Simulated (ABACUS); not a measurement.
**Energy of MgSe along an even scaling of the cell**

System: MgSe (4 atoms in the cell).
Method: Kohn-Sham DFT of a periodic cell, PBE, PseudoDojo NC SR 0.4.1 PBE standard, no spin polarisation (ABACUS 3.10.1).

The 7 runs differ only in the geometry, by an even scaling of the cell at fixed fractional positions. The structure derives from a Materials Project entry.

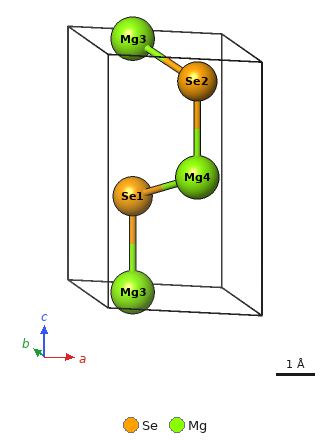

Figure 1. The structure of run 4 (ball-and-stick view of the cell of the calculation, seen slightly off an axis; atoms are numbered from 1 in the order of the input).

**The input of run 4**
```
INPUT_PARAMETERS
suffix              MgSe
calculation         scf
basis_type          pw
pseudo_dir          ./
symmetry            1
dft_functional      pbe
ecutwfc             87
pseudo_rcut         10
nspin               1
nbands              32
ks_solver           dav
smearing_method     fd
smearing_sigma      0.00367493
scf_thr             1e-08
scf_nmax            100
mixing_type         broyden
mixing_beta         0.7
cal_force           1
cal_stress          1
kpar                4
```

**File STRU of run 4**
```
ATOMIC_SPECIES
Se 78.9710 Se.upf
Mg 24.3050 Mg.upf

LATTICE_CONSTANT
1.8897261246

LATTICE_VECTORS
4.2214672133 0.0000000000 0.0000000000
-2.1107336067 3.6558978480 0.0000000000
0.0000000000 0.0000000000 6.8167178300

ATOMIC_POSITIONS
Direct

Se
0.0
2
0.3333333333 0.6666666667 0.3766877600 1 1 1
0.6666666667 0.3333333333 0.8766877600 1 1 1

Mg
0.0
2
0.3333333333 0.6666666667 0.9983122400 1 1 1
0.6666666667 0.3333333333 0.4983122400 1 1 1
```

**File KPT of run 4**
```
K_POINTS
0
Gamma
7 7 4 0 0 0
```

Command:
```bash
OMP_NUM_THREADS=1 mpirun -np 4 abacus > log
```

Lattice vectors (Å) and fractional positions of run 4:
```
   4.221467    0.000000    0.000000
  -2.110734    3.655898    0.000000
   0.000000    0.000000    6.816718
Se  0.333333  0.666667  0.376688
Se  0.666667  0.333333  0.876688
Mg  0.333333  0.666667  0.998312
Mg  0.666667  0.333333  0.498312
```

Run 3 differs from it as follows:
```diff
-4.2214672133 0.0000000000 0.0000000000
--2.1107336067 3.6558978480 0.0000000000
-0.0000000000 0.0000000000 6.8167178300
+4.1931343649 0.0000000000 0.0000000000
+-2.0965671825 3.6313608815 0.0000000000
+0.0000000000 0.0000000000 6.7709666674
```

**Results, with one run withheld**

| run | volume per atom (Å³) | free energy per atom, from the lowest run given (meV) | pressure (GPa) | gap on the mesh (eV) |
| --- | --- | --- | --- | --- |
| 1 | 24.723 | 30.23 | 4.64 | 2.93 |
| 2 | 25.249 | 17.07 | 3.36 | 2.83 |
| 3 | 25.775 | ? | ? | ? |
| 4 | 26.301 | 2.30 | 1.17 | 2.65 |
| 5 | 26.827 | 0.00 | 0.22 | 2.57 |
| 6 | 27.353 | 0.65 | −0.64 | 2.49 |
| 7 | 27.879 | 4.10 | −1.41 | 2.41 |

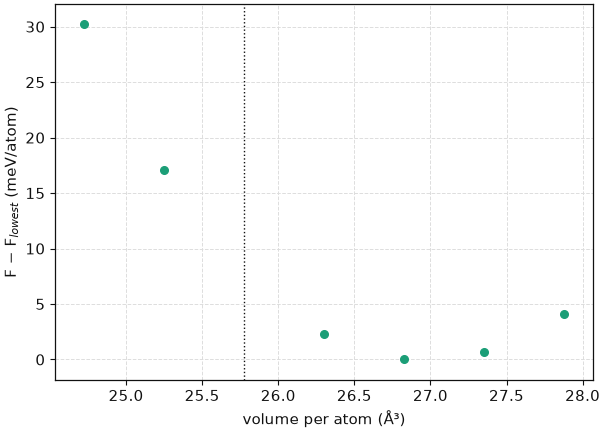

Figure 2. Free energy per atom of the runs given; the dotted line marks run 3.

What should run 3 give?

A cubic polynomial in V^(−2/3) (the Birch–Murnaghan form), fitted to the 6 runs given, misses them by at most 0.02 meV per atom. With x = V^(−2/3) − 0.11293 Å⁻², it reads F = 1.9432 + 2390.8 x + 6.9359e+05 x² − 9.349e+05 x³ (meV per atom). At run 3 it gives 7.89 meV per atom, and the run itself gives 7.91. The slope of the fit gives a pressure −dF/dV of 2.23 GPa there, and the run prints 2.21 GPa. The fit has its minimum at 26.963 Å³ per atom, where V d²F/dV² gives 45.6 GPa. Cell shape and fractional positions are held, so this is the stiffness under even scaling; the relaxed bulk modulus wasn't computed. The gap on the mesh goes, without turning, from 2.93 eV in run 1 to 2.41 eV in run 7; run 3 has 2.74 eV. These are gaps of this functional on this mesh, which can miss the band edges; they aren't the measured gap.

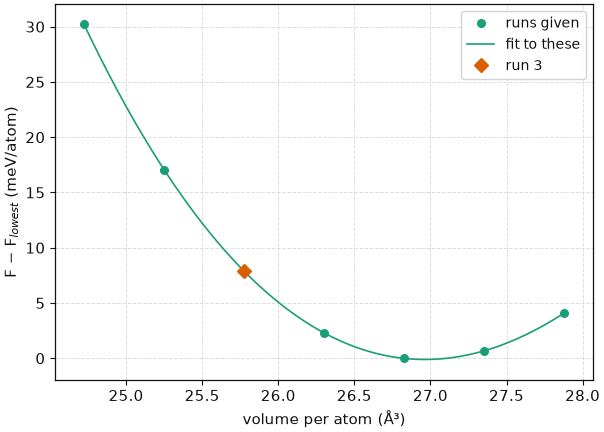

Figure 3. The fit and the withheld run.

**Some lines of the output (run 3)**
```
[...]
                             Volume (A^3) = 103.1
 E_Fermi        0.3980993151         5.4164190546
 E_Fermi        0.4556740387         6.1997633569
 E_Fermi        0.4573485206         6.2225458518
 E_Fermi        0.4618484642         6.2837707262
 E_Fermi        0.4152247075         5.6494219726
 E_Fermi        0.4152193825         5.6493495226
 E_Fermi        0.4153155864         5.6506584437
 E_KS(sigma->0) -722.8964754957      -9835.5111308594
 E_Fermi        0.4153231340         5.6507611337
 final etot is -9835.5111309 eV
 EFERMI = 5.6507611337 eV
 TOTAL-PRESSURE: 22.096152 KBAR
 !FINAL_ETOT_IS -9835.5111308594568982 eV
```

Cost: 7 timed runs behind this (PBE equation of state; inputs of 4 atoms) needed 10 to 16 s of wall time each (median 15 s), on 4 MPI ranks of AMD EPYC 9R45 (Zen 5). The hosts were shared, so the times are rough.
